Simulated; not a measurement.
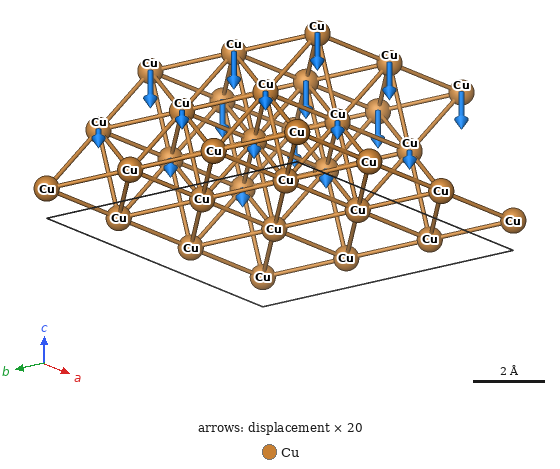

This is a constrained relaxation of a slab of composition Cu (cut from the Fm-3m phase). The starting structure is drawn; blue arrows show the displacements, 20 times their true length.

A ball-and-stick model of the cell of the calculation, outlined in the plane, without the vacuum, seen from a free direction.

Case: flat (1 1 1) slab. 9 atoms are held fixed.

Computed with DFT PBE, scalar-relativistic, plane waves, PAW. Set-up: plane-wave cutoff 420 eV; k-point mesh 6 × 6 × 1; occupations gaussian; smearing width 0.1 eV; no spin polarisation; dipole correction; atoms relaxed in a fixed cell; force threshold 0.02 eV/Å; at most 45 steps.

What happened in the run?

The largest moves, 0.063 Å, are those of Cu atoms. The cell stays as it was. Near-neighbour distances that change, for instance: Cu–Cu 2.567 → 2.541 Å. The energy falls by 31.9 meV per cell of the calculation in 2 geometry steps. Largest force component: 0.11 eV/Å at the start, 0.0029 eV/Å at the end.

Timing: the PBE relaxation behind this (27 atoms in its input) needed 3.3 min of wall time on 4 threads of AMD EPYC 7R13 (Zen 3), with a peak memory of 5.6 GiB. The host was shared, and the program was a development build.
